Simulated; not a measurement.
**A series of single points on NbRu**

System: NbRu (2 atoms in the cell).
Method: DFT PBEsol, scalar-relativistic, plane waves, PAW, no spin polarisation.

The 7 runs differ only in the geometry, by a strain of the cell at fixed fractional positions. Against run 4, the strain is εxx = −0.01 η, εxy = η and εyy = −0.01 η. The structure derives from an entry of the Crystallography Open Database.

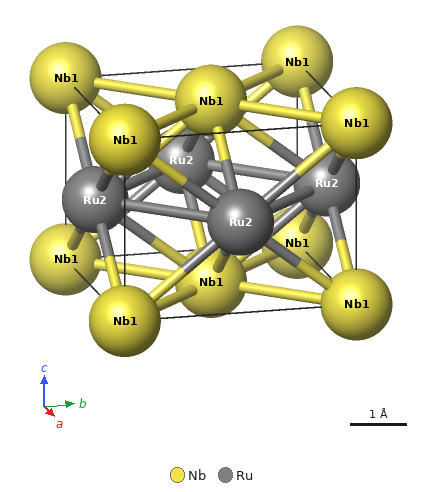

Figure 1. The structure of run 4 (ball-and-stick view of the cell 2 times as large as that of the calculation, set on its symmetry axes, seen slightly off an axis; atoms are numbered from 1 in the order of the input). An atom can appear more than once, as a periodic image.

**Input of run 4**
```yaml
crystal:
  lattice:
    - [3.0, 0.0375, 0.0]
    - [0.0375, 3.0, 0.0]
    - [0.0, 0.0, 3.38]
  atoms:
    - { symbol: Nb, position: [0.0, 0.0, 0.0] }
    - { symbol: Ru, position: [0.5, 0.5, 0.5] }
basis:
  ecutwfc: 420
kpoints:
  mp_grid: { grid: [16, 16, 14] }
hamiltonian:
  xc: pbesol
scf:
  occupations: { method: gaussian, width: 0.15 }
output:
  forces: true
  stress: true
  eigenvalues: true
```

Command:
```bash
dft run input.yaml --threads 1 --pin off --max-ram 2560MiB --backend cpu --events-out ev --progress --plain --runs-dir out
```

Lattice vectors (Å) and fractional positions of run 4:
```
   3.000000    0.037500    0.000000
   0.037500    3.000000    0.000000
   0.000000    0.000000    3.380000
Nb  0.000000  0.000000  0.000000
Ru  0.500000  0.500000  0.500000
```

Run 6 differs from it as follows:
```diff
-    - [3.0, 0.0375, 0.0]
-    - [0.0375, 3.0, 0.0]
+    - [3.0, 0.09375, 0.0]
+    - [0.09375, 3.0, 0.0]
```

**Results, with one run withheld**

| run | strain parameter η (%) | free energy per atom, from the lowest run given (meV) | pressure (GPa) |
| --- | --- | --- | --- |
| 1 | −6.2510 | 30.13 | 6.23 |
| 2 | −3.7506 | 7.35 | 5.02 |
| 3 | −0.6251 | 0.00 | 4.63 |
| 4 | 0.0000 | 1.49 | 4.71 |
| 5 | 0.6251 | 3.95 | 4.84 |
| 6 | 1.8753 | ? | ? |
| 7 | 3.1255 | 23.01 | 5.85 |

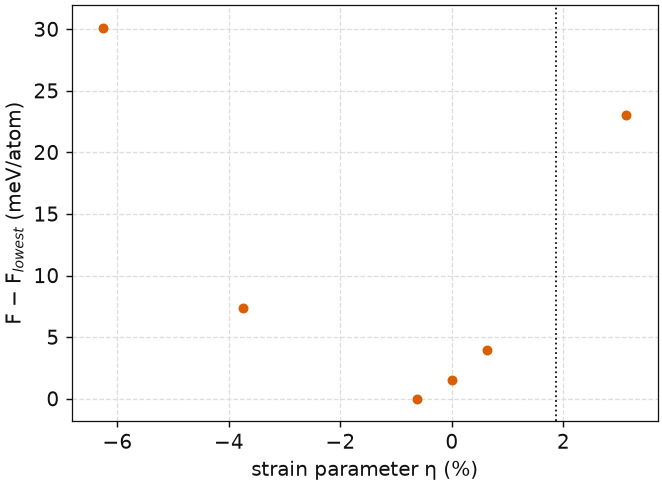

Figure 2. Free energy per atom of the runs given; the dotted line marks run 6.

What should run 6 give?

A cubic polynomial in the coordinate, fitted to the 6 runs given, misses them by at most 0.08 meV per atom. With x = η + 1.1460, it reads F = −0.36581 + 0.22193 x + 1.2226 x² + 0.0016974 x³ (meV per atom). At run 6 it gives 11.51 meV per atom, and the run itself gives 11.66. The fit has its minimum at η = −1.2368 %.

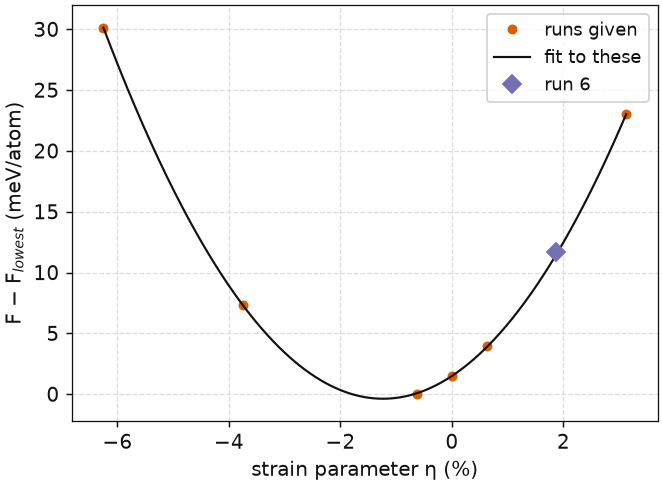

Figure 3. The fit and the withheld run.

**Output, shortened to warnings, some set-up lines, iterations and results (run 6)**
```
Basis set: ecut = 420 eV, 603 PW (Γ), exchange–correlation on 48×48×48 points (8 copies of the dense FFT grid, shifted against one another)
Symmetry: 8 space group operations
k-points: 584 of 3584
Initial density: superposition of atomic densities (neutral atoms: chi_scale 0, normalization atom), corrected by the library's trained network
[...]
SCF iter   1: F=—  HF=-10312.284667 eV  |F-HF|=—  |Δ(HF+E_count)|=         —  Δρ=6.53e-3  dr2=9.02e-3  ethr=1.77e-3  ⟨swp⟩=5.0  Hψ=45240  notcnv=0
SCF iter   2: F=—  HF=-10312.283248 eV  |F-HF|=—  |Δ(HF+E_count)|=   1.42e-3  Δρ=3.46e-3  dr2=2.93e-3  ethr=3.11e-5  ⟨swp⟩=2.1  Hψ=22711  notcnv=0
SCF iter   3: F=—  HF=-10312.282314 eV  |F-HF|=—  |Δ(HF+E_count)|=   9.35e-4  Δρ=4.73e-4  dr2=7.74e-5  ethr=1.01e-5  ⟨swp⟩=2.4  Hψ=17401  notcnv=0
SCF iter   4: F=—  HF=-10312.282318 eV  |F-HF|=—  |Δ(HF+E_count)|=   4.09e-6  Δρ=1.10e-4  dr2=5.86e-6  ethr=2.67e-7  ⟨swp⟩=1.9  Hψ=14704  notcnv=0
SCF iter   5: F=—  HF=-10312.282317 eV  |F-HF|=—  |Δ(HF+E_count)|=   9.33e-7  Δρ=2.01e-5  dr2=1.25e-7  ethr=2.02e-8  ⟨swp⟩=2.3  Hψ=16508  notcnv=0
SCF iter   6: F=-10312.282317 eV  HF=-10312.282317 eV  |F-HF|=9.88e-10  |Δ(HF+E_count)|=   3.67e-8  Δρ=5.16e-6  dr2=3.92e-9  ethr=3.45e-10  ⟨swp⟩=4.4  Hψ=38381  notcnv=0
SCF 1 converged in 6 iterations: F = -10312.282317 eV  dr2 = 3.92e-9
SCF converged after 6 iterations
Free energy (F): -10312.282317 eV
Harris-Foulkes:  -10312.282317 eV  (|F-HF|=9.88e-10)
Internal energy: -10312.256047 eV  (E = F + TS)
E sigma→0 (E₀):  -10312.269182 eV
Entropy (-TS):   -0.026269 eV (-13.135 meV/atom)
Fermi energy:    21.580880 eV
--- Per-component energies (eV) ---
  E_band       = -115.545327
  E_kinetic    = 913.060984
  E_local      = -2007.800630  (includes V_loc(G=0)·N_el)
  E_nonlocal   = 465.975463
  E_hartree    = 649.161111
  E_xc         = -365.445514
  E_vxc        = -453.126052  (∫ρ·V_xc dr)
  E_paw        = -6417.510365  (= ΣΔE_a)
  E_vpaw       = -331.977983  (= ΣTr[D̂ρ^β])
  E_aug_tail   = -0.000188  (compensation charges beyond the density's cutoff)
  E_ewald      = -3550.138912
  E_core_change = 0.442005  (= ΣΔE_core)
  E_smearing   = -0.026269  (= −TS)
  E_closure    = 0.000000  (closes the sum)
  Σ components = -10312.282317   (vs F -10312.282317, Δ=0.00e0)
--- Forces (eV/Å), atoms counted from 1 ---
  atom   1  Nb    -0.00000000    -0.00000000     0.00000000
  atom   2  Ru     0.00000000     0.00000000     0.00000000
  max |Σ_I F_I| component: 4.97e-29 eV/Å
--- Stress (GPa, compression-positive) ---
        5.274066      -3.844420       0.000000
       -3.844420       5.274066       0.000000
        0.000000       0.000000       5.207332
  P = ⅓ Tr σ = 5.2518 GPa (52.518 kbar)
```

Time and hardware: 7 timed runs behind this (PBEsol single point; inputs of 2 atoms) took 11 to 16 s of wall time each (median 12 s), on one thread of Arm Neoverse V2. The hosts were shared, so the times are rough. The program was a development build.
